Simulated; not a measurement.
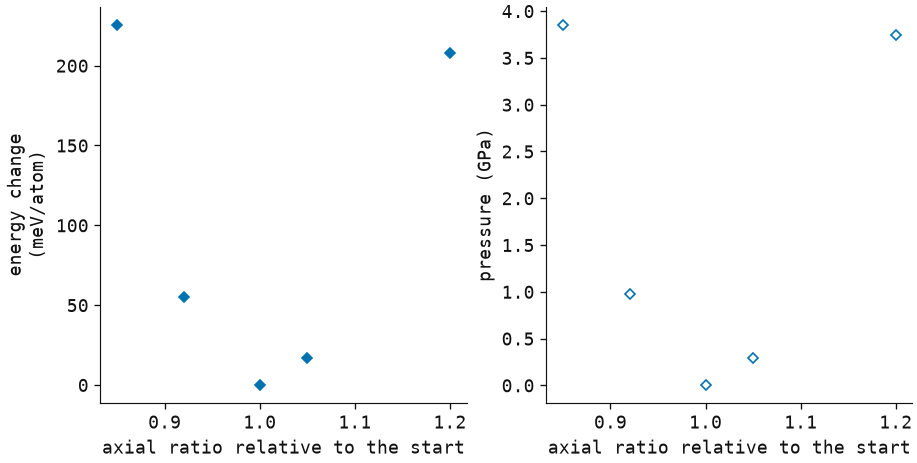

The plot gives the computed energy change and pressure against relative axial ratio for Ga₂AsP, space group R3m (No. 160).

The given structure:
```yaml
crystal:
  lattice:
    - [1.96108, 1.13223, 6.40863]
    - [-1.96108, 1.13223, 6.40863]
    - [0.00000, -2.26446, 6.40863]
  atoms:
    - { symbol: Ga, position: [0.99750, 0.99750, 0.99750] }
    - { symbol: Ga, position: [0.50258, 0.50258, 0.50258] }
    - { symbol: P, position: [0.62511, 0.62511, 0.62511] }
    - { symbol: As, position: [0.12481, 0.12481, 0.12481] }
```

Method: deformation of a crystal at fixed volume, lengths along the axis scaled against those across it, fractional coordinates fixed, by plane-wave density functional theory with PAW datasets, free energies less that of the undisturbed cell, pressure positive in compression; scalar-relativistic. Level: PBEsol, no spin polarisation.

wave cutoff 420 eV; k mesh 12×12×12; occupations Gaussian; smearing width 0.05 eV; k shift (0, 0, 0) (mesh steps); start relaxed; path axial; axis direction (0, 0, 1) (Cartesian unit vector).

The points at relative axial ratio 0.96 and 1.10 are left out of the plot. What values does the calculation give there?

| axial ratio relative to the start | energy change (meV/atom) | pressure (GPa) |
| --- | --- | --- |
| 0.96 | 13 | 0.233 |
| 1.10 | 61 | 1.087 |

Keep in mind: gap closes along the scan on a mesh chosen for the insulator; the atomic fractions, and in a volume scan the shape, are frozen while scaling, which makes layered, chain and framework solids too stiff.

Run times: 7 of the runs behind this (PBEsol single point; inputs of 4 atoms) took 36 to 57 s of wall time each (median 43 s), on one thread of Intel Xeon Platinum 8259CL (Skylake/Cascade Lake). Launch command: `dft run input.yaml --threads 1 --pin off --max-ram 2560MiB --backend cpu --events-out ev --progress --plain --runs-dir out`. The hosts were shared, so the times are rough. The program was a development build.
